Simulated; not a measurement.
Start from this file.

```
Ti Rh
1.0
     3.70906    0.00000    0.00000
     0.00000    3.70906    0.00000
     0.00000    0.00000    3.70906
Ti Rh
1 3
Direct
  0.00000 0.00000 0.00000
  0.00000 0.50000 0.50000
  0.50000 0.00000 0.50000
  0.50000 0.50000 0.00000
```

Question: Say what kind of structure these coordinates give.

Answer: Formula: TiRh$_{3}$. It is primitive cubic, space group Pm-3m (No. 221). This arrangement goes by the name Cu₃Au (L1₂) type. With Z = 1, the cell contains 1 Ti, 3 Rh. Ti is coordinated by twelve Rh in a cuboctahedral arrangement at 2.62 Å. Rh is linked to eight Rh and four Ti in a cuboctahedral arrangement (2.62 Å to Rh, 2.62 Å to Ti). The bonds build a three-dimensional framework.

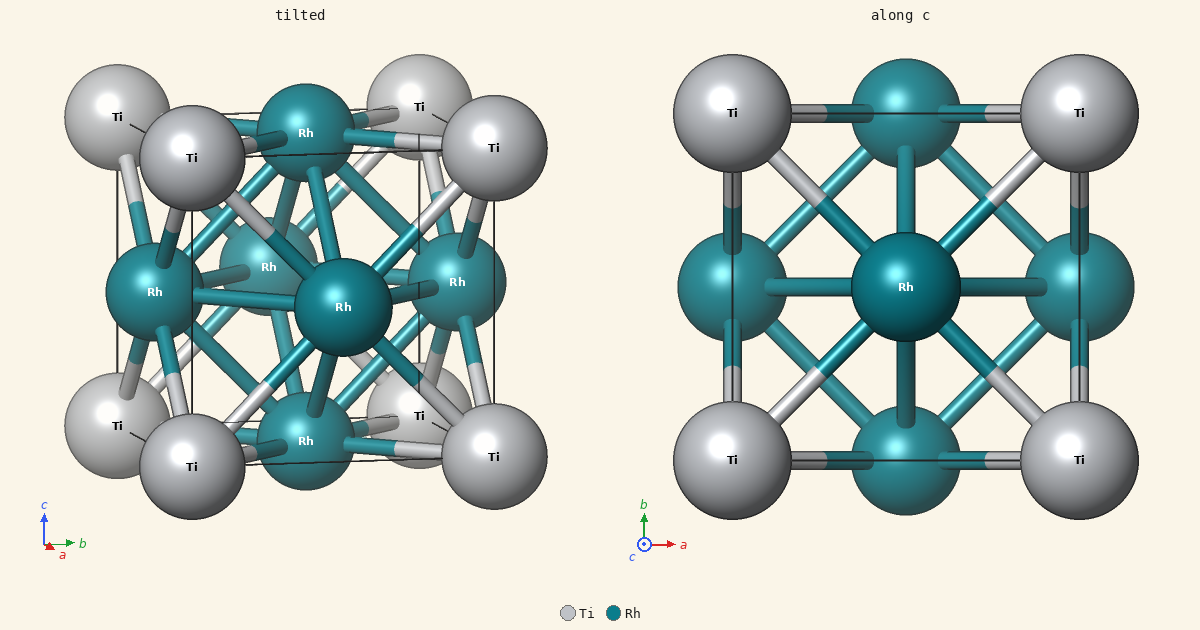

Ball-and-stick drawing of the structure, looking slightly off an axis and along the c axis. The edges of the conventional unit cell are marked.

The initial geometry was a structure as deposited in the Crystallography Open Database. The cell was then strained or its atoms displaced on purpose. A calculation with the program used it as input.

At this level of theory the cell isn't at rest (compressed, at 22 GPa), so its distances can differ from those at equilibrium, the more so the softer the solid.

Run time: the PBEsol single point behind this (4 atoms in its input) took 11 s of wall time on one thread (processor not recorded). Command: `dft run input.yaml --threads 1 --pin off --max-ram 1331MiB --backend cpu --events-out ev --progress --plain --runs-dir out`. The program was a development build.
